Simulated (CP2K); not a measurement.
# Energy of BN along an even scaling of the cell

System: BN (2 atoms in the cell).
Method: Kohn-Sham DFT of a periodic cell, LDA, GTH-PADE with UZH-DZVP basis, no spin polarisation (CP2K 2026.2).

The 6 runs differ only in the geometry, by an even scaling of the cell at fixed fractional positions. The structure derives from a Materials Project entry.

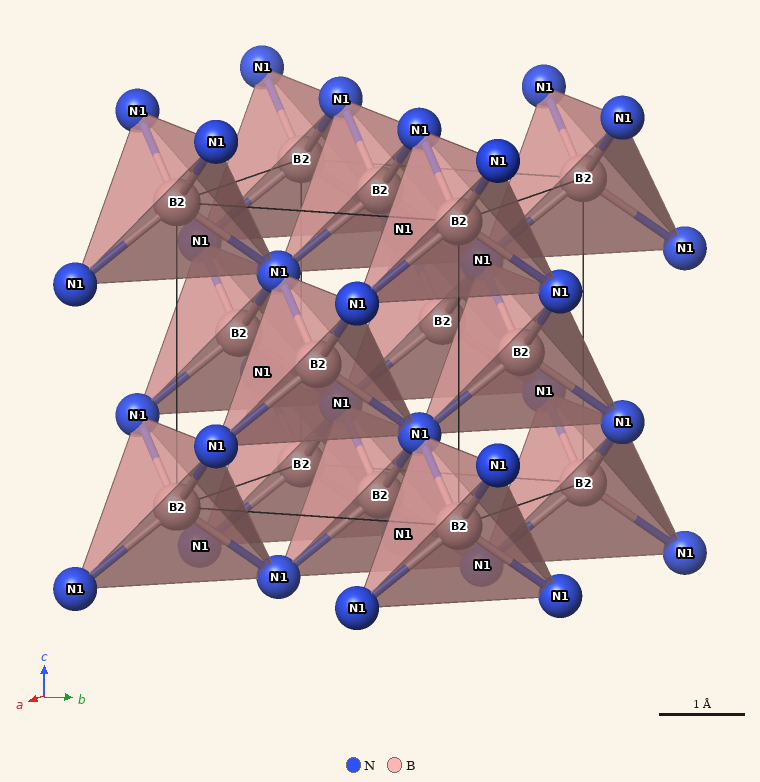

Figure 1. The structure of run 4 (polyhedral view of the cell 4 times as large as that of the calculation, set on its symmetry axes, seen slightly off an axis; polyhedra are completed across the faces of the cell; atoms are numbered from 1 in the order of the input). An atom can appear more than once, as a periodic image.

## Input of run 4
```
&GLOBAL
  PROJECT bn_eos
  RUN_TYPE ENERGY_FORCE
  PRINT_LEVEL LOW
&END GLOBAL
&FORCE_EVAL
  METHOD QS
  STRESS_TENSOR ANALYTICAL
  &DFT
    BASIS_SET_FILE_NAME BASIS_MOLOPT_UZH
    POTENTIAL_FILE_NAME GTH_POTENTIALS
    WFN_RESTART_FILE_NAME previous-RESTART.kp
    &MGRID
      CUTOFF 450
      REL_CUTOFF 60
      NGRIDS 4
    &END MGRID
    &QS
      METHOD GPW
      EPS_DEFAULT 1.0E-9
    &END QS
    &KPOINTS
      SCHEME MONKHORST-PACK 13 13 13
      GAMMA_CENTERED T
      SYMMETRY T
      SYMMETRY_BACKEND SPGLIB
    &END KPOINTS
    &SCF
      SCF_GUESS RESTART
      EPS_SCF 1.0E-6
      MAX_SCF 100
      ADDED_MOS 10
      CHOLESKY OFF
      EPS_EIGVAL 1.0E-7
      &DIAGONALIZATION ON
        ALGORITHM STANDARD
      &END DIAGONALIZATION
      &MIXING ON
        METHOD BROYDEN_MIXING
        ALPHA 0.4
        BETA 1.5
        NBUFFER 8
      &END MIXING
      &SMEAR ON
        METHOD FERMI_DIRAC
        ELECTRONIC_TEMPERATURE [K] 580.226
      &END SMEAR
    &END SCF
    &XC
      &XC_FUNCTIONAL
        &LDA_X
        &END LDA_X
        &LDA_C_PW
        &END LDA_C_PW
      &END XC_FUNCTIONAL
    &END XC
    &PRINT
      &KPOINTS ON
      &END KPOINTS
      &MULLIKEN ON
      &END MULLIKEN
      &MO ON
        ENERGIES T
        OCCUPATION_NUMBERS T
        &EACH
          QS_SCF 0
        &END EACH
        ADD_LAST NUMERIC
      &END MO
    &END PRINT
  &END DFT
  &SUBSYS
    &CELL
      A 2.5809510354 0.0000000000 0.0000000000
      B 1.2904755177 2.2351691626 0.0000000000
      C 1.2904755177 0.7450563876 2.1073376960
      PERIODIC XYZ
    &END CELL
    &COORD
      SCALED
      N   0.2500000000 0.2500000000 0.2500000000
      B   0.0000000000 0.0000000000 0.0000000000
    &END COORD
    &KIND N
      BASIS_SET DZVP-MOLOPT-PBE-GTH-q5
      POTENTIAL GTH-PADE-q5
    &END KIND
    &KIND B
      BASIS_SET DZVP-MOLOPT-PBE-GTH-q3
      POTENTIAL GTH-PADE-q3
    &END KIND
    &PRINT
      &ATOMIC_COORDINATES ON
      &END ATOMIC_COORDINATES
      &CELL ON
      &END CELL
    &END PRINT
  &END SUBSYS
  &PRINT
    &FORCES ON
    &END FORCES
    &STRESS_TENSOR ON
    &END STRESS_TENSOR
  &END PRINT
&END FORCE_EVAL
```

Command:
```bash
OMP_NUM_THREADS=2 cp2k.psmp -i bn_eos.inp -o bn_eos.out
```

Lattice vectors (Å) and fractional positions of run 4:
```
   2.580951    0.000000    0.000000
   1.290476    2.235169    0.000000
   1.290476    0.745056    2.107338
N   0.250000  0.250000  0.250000
B   0.000000  0.000000  0.000000
```

Run 2 differs from it as follows:
```diff
-      A 2.5809510354 0.0000000000 0.0000000000
-      B 1.2904755177 2.2351691626 0.0000000000
-      C 1.2904755177 0.7450563876 2.1073376960
+      A 2.5293181035 0.0000000000 0.0000000000
+      B 1.2646590518 2.1904537319 0.0000000000
+      C 1.2646590518 0.7301512440 2.0651795836
```

## Results, with one run withheld

| run | volume per atom (Å³) | free energy per atom, from the lowest run given (meV) | pressure (GPa) | gap on the mesh (eV) |
| --- | --- | --- | --- | --- |
| 1 | 5.602 | 3.26 | 10.88 | 4.61 |
| 2 | 5.721 | ? | ? | ? |
| 3 | 5.840 | 0.00 | −5.98 | 4.55 |
| 4 | 6.078 | 19.59 | −19.92 | 4.49 |
| 5 | 6.198 | 36.67 | −25.95 | 4.47 |
| 6 | 6.317 | 58.04 | −31.43 | 4.44 |

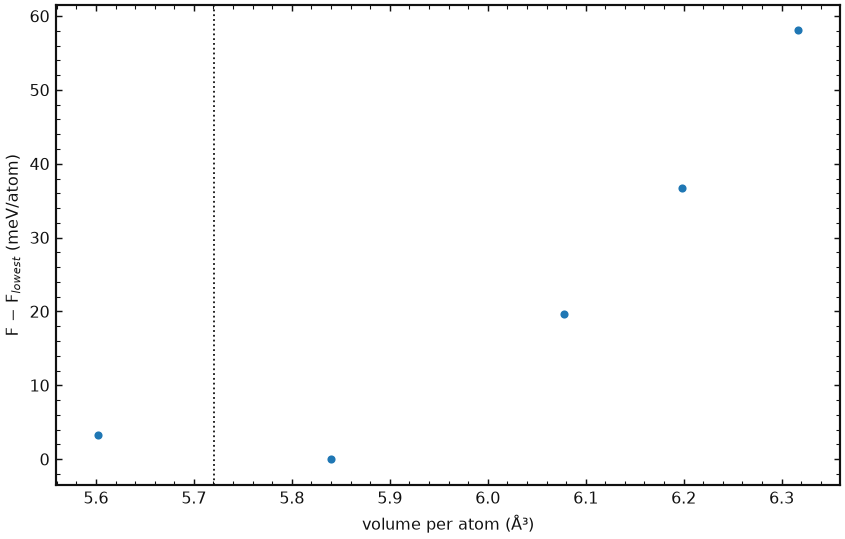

Figure 2. Free energy per atom of the runs given; the dotted line marks run 2.

Fit the runs given and predict run 2.

A cubic polynomial in V^(−2/3) (the Birch–Murnaghan form), fitted to the 5 runs given, misses them by at most 0.05 meV per atom. With x = V^(−2/3) − 0.30293 Å⁻², it reads F = 10.676 − 2869.3 x + 1.6722e+05 x² − 76096 x³ (meV per atom). At run 2 it gives −1.49 meV per atom, and the run itself gives −1.51. The slope of the fit gives a pressure −dF/dV of 2.05 GPa there, and the run prints 2.04 GPa. The fit has its minimum at 5.750 Å³ per atom, where V d²F/dV² gives 397 GPa: the bulk modulus at this level, since symmetry fixes the shape and the positions. The gap on the mesh goes, without turning, from 4.61 eV in run 1 to 4.44 eV in run 6; run 2 has 4.58 eV. These are gaps of this functional on this mesh, which can miss the band edges; they aren't the measured gap.

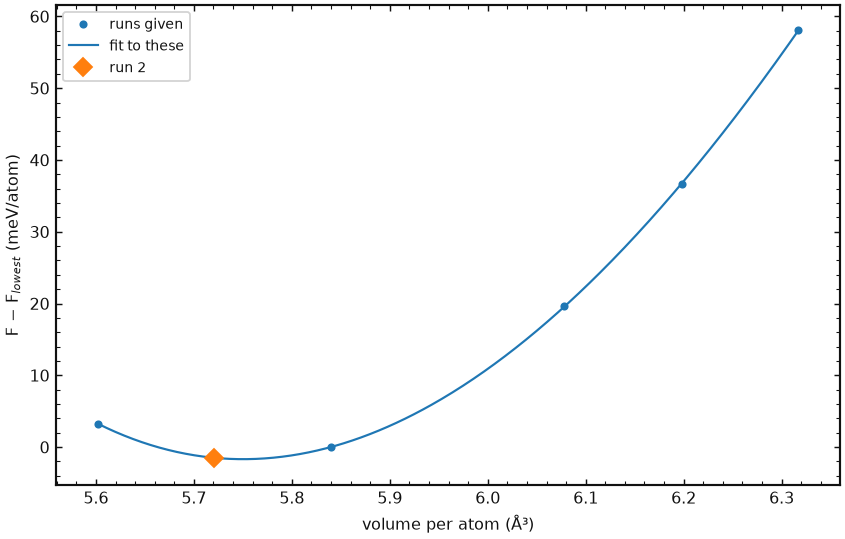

Figure 3. The fit and the withheld run.

## Some lines of the output (run 2)
```
[...]
 MO| Band gap:            0.470569 a.u.         12.804835 eV
 MO| Band gap:            0.460895 a.u.         12.541594 eV
 MO| Band gap:            0.442548 a.u.         12.042340 eV
 MO| Band gap:            0.421744 a.u.         11.476245 eV
 MO| Band gap:            0.396874 a.u.         10.799487 eV
 MO| Band gap:            0.368763 a.u.         10.034560 eV
 MO| Band gap:            0.353314 a.u.          9.614164 eV
 MO| Band gap:            0.364845 a.u.          9.927944 eV
 MO| Band gap:            0.390488 a.u.         10.625732 eV
 MO| Band gap:            0.413087 a.u.         11.240678 eV
 MO| Band gap:            0.431126 a.u.         11.731529 eV
 MO| Band gap:            0.448859 a.u.         12.214067 eV
 MO| Band gap:            0.465268 a.u.         12.660574 eV
 MO| Band gap:            0.464561 a.u.         12.641334 eV
```

Cost: 6 timed runs behind this (LDA single point; inputs of 2 atoms) took 32 to 40 s of wall time each (median 33 s), on 2 threads of Arm Neoverse V1. The hosts were shared with other jobs, which can slow a run.
